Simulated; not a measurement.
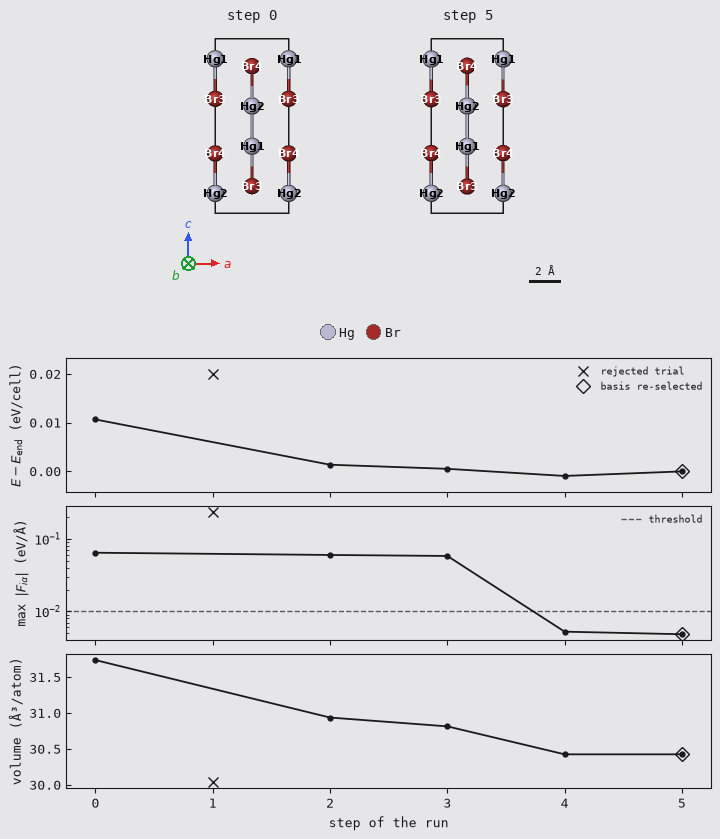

First and last geometry of a relaxation of a crystal of HgBr (set up in I4/mmm), with the history of the run. The picture is a ball-and-stick view of the conventional cell (2 times the calculation's cell), seen along the b axis. Lengths and directions refer to the drawn axes.

Level of theory: DFT PBE+D3(BJ), scalar-relativistic, plane waves, PAW. Set-up: plane-wave cutoff 420 eV; k-point mesh 8 × 8 × 8; occupations gaussian; smearing width 0.02 eV; no spin polarisation; cell and atoms relaxed; force threshold 0.01 eV/Å; at most 80 steps.

**What do the curves and the structures tell?**

It converged. The largest moves relative to the cell, 0.024 Å, are those of Br3 and Br4. Br4 goes along +c. By element the largest moves are Br 0.024 Å, Hg 0.005 Å. Cell: a = b 4.743 → 4.646 Å (−2.1 %), c 11.286 → 11.278 Å (−0.1 %). Volume −4.1 %. Near-neighbour distances that change, for instance: Hg1–Br3 2.578 → 2.595 Å, Hg1–Hg2 2.597 → 2.605 Å. The space group stays I4/mmm (No. 139). After 3 accepted moves (5 points after the start) the energy has fallen by 10.7 meV per cell of the calculation. The largest force component goes from 0.065 to 0.0048 eV/Å. The pressure goes from −0.39 to 0.04 GPa. The line search rejected the trial step at point 1 of the run, counted from 0. The SCF was repeated once at an unchanged geometry on a basis and grid sized afresh for the cell, which shifted the energy by 0.9 meV per cell of the calculation at most. Cost: 76 s on 1 thread of Arm Neoverse V1, on a shared host, peak memory 0.51 GiB.

```
step  E − E(0), meV/atom  largest force component, eV/Å  pressure, GPa  volume, Å³/atom                      note
   0                0.00                         0.0647          -0.39           31.738                          
   1                2.33                         0.2366           0.36           30.036                  rejected
   2               -2.33                         0.0603          -0.08           30.938                          
   3               -2.54                         0.0584          -0.29           30.816                          
   4               -2.90                         0.0053           0.04           30.426                          
   5               -2.67                         0.0048           0.04           30.426  same geometry, new basis
```
